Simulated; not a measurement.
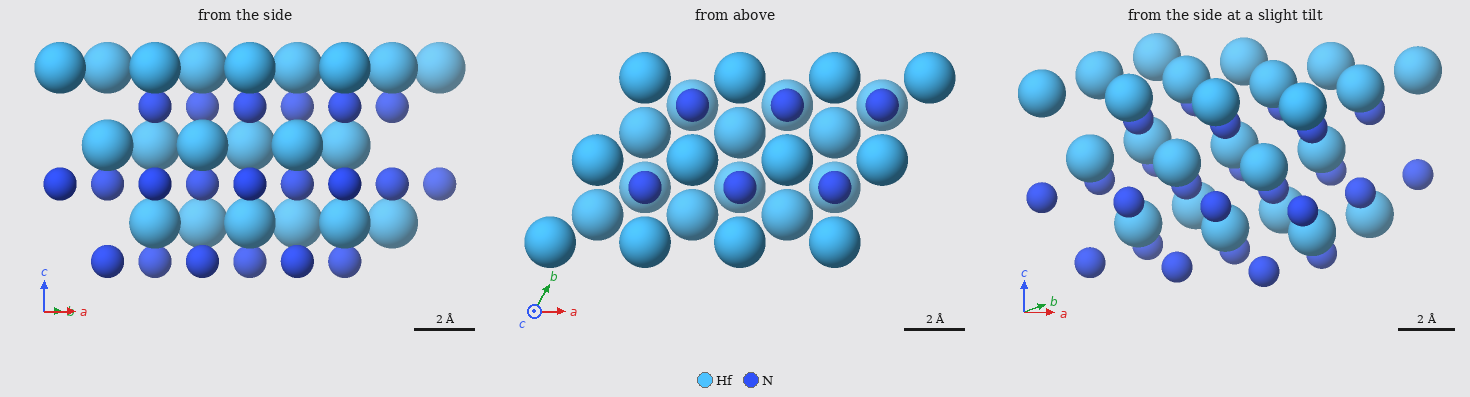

A spheres-only picture of a periodic slab, seen from the side, from above and from the side at a slight tilt. The surface normal points up in side views; the vacuum is left out. 3×2 cells are drawn in the plane, with atoms at the edges repeated.

The cell holds 3 Hf, 3 N.

> Name the terminations.

The top face ends in Hf, the bottom face in N. The faces differ, so the slab can carry a dipole.

> What height do the atoms span?

About 7 Å from the lowest to the highest atom.

> Give the sequence of planes from the top.

Six planes: Hf / N / Hf / N / Hf / N.

It goes back to a structure as deposited in the Crystallography Open Database. The crystal was then opened or pressed together across a cut. The program was used for an electronic-structure calculation on it.

At this level of theory the run's own cell isn't at rest (forces up to 6.6 eV/Å), so its distances can differ from those at equilibrium, the more so the softer the solid.

Timing: the PBE single point behind this (6 atoms in its input) took 2.8 min on 2 threads of Intel Xeon Platinum 8488C (Sapphire Rapids), with a peak memory of 1.7 GiB. The host was shared with other jobs. The program was a development build.
